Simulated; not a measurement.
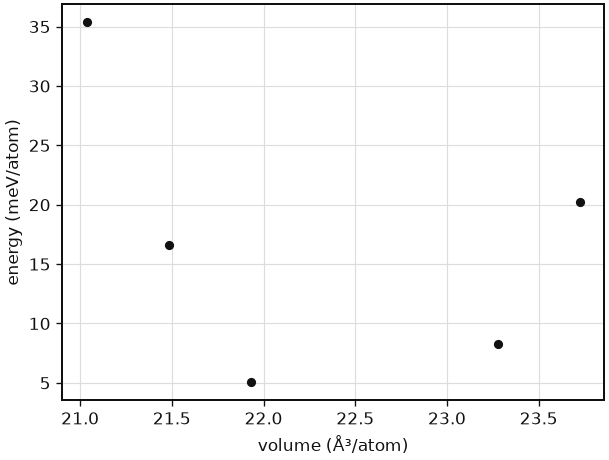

Plotted: energy against volume for Hf, space group P6_3/mmc (No. 194).

Starting cell:
```xyz
2
Lattice="3.1967 0.0000 0.0000 -1.5983 2.7684 0.0000 0.0000 0.0000 5.0578" Properties=species:S:1:pos:R:3 pbc="T T T"
Hf    1.5984    0.9228    3.7934
Hf    0.0000    1.8456    1.2645
```

Method: all-electron LAPW DFT, no spin polarisation; energies at scaled volumes of the given cell, shape and fractions fixed, counted from the fit's minimum, third-order Birch-Murnaghan fit. Level: PBE.

k mesh 10×10×5; occupations Fermi–Dirac; smearing width 0.05 eV; potentials all electron LAPW, scalar relativistic; program settings basis error eV/atom 0.0005.

The points at volume 22.38 Å³/atom and 22.83 Å³/atom are left out of the plot. What values does the calculation give there?

```csv
volume (Å³/atom),energy (meV/atom)
22.38,0.23
22.83,1.49
```

Caveats: the atomic fractions, and in a volume scan the shape, are frozen while scaling, which makes layered, chain and framework solids too stiff.

Timing: a run of the PBE equation of state behind this (2 atoms in its input) needed 2.4 min of wall time on one thread of Arm Neoverse V2. The host was shared, and the program was a development build.
